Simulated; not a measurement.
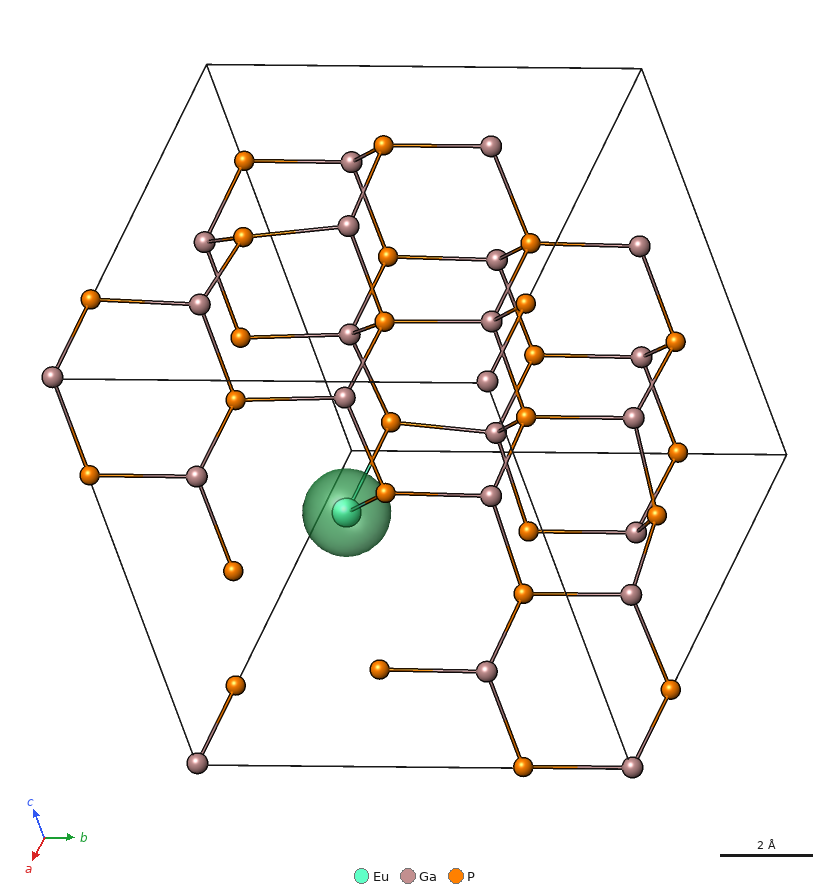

The picture shows: EuGa15P16 (cell charge −1, with a compensating background) (cell with a defect). Isosurface of the spin density (up minus down) at +0.15 e/Å³ (green), seen at an oblique angle. Sticks mark near contacts.

Hubbard U of 6 eV on Eu f only; spin-polarised.

These are results of DFT PBE+U, scalar-relativistic, plane waves, PAW, not measurements.

Q: Where is the spin, and how is it ordered?

A: The largest spin moments sit on Eu: +6.8 μB in one cell of 32 atoms: a single local moment. The cell of the calculation (32 atoms) carries 7.0 μB of net spin moment.

Timing: the PBE+U relaxation behind this (32 atoms in its input) took 97 s of wall time on 8 threads of Intel Xeon at 2.5 GHz (Skylake/Cascade Lake), with a peak memory of 2.6 GiB. The host was shared, and the program was a development build.
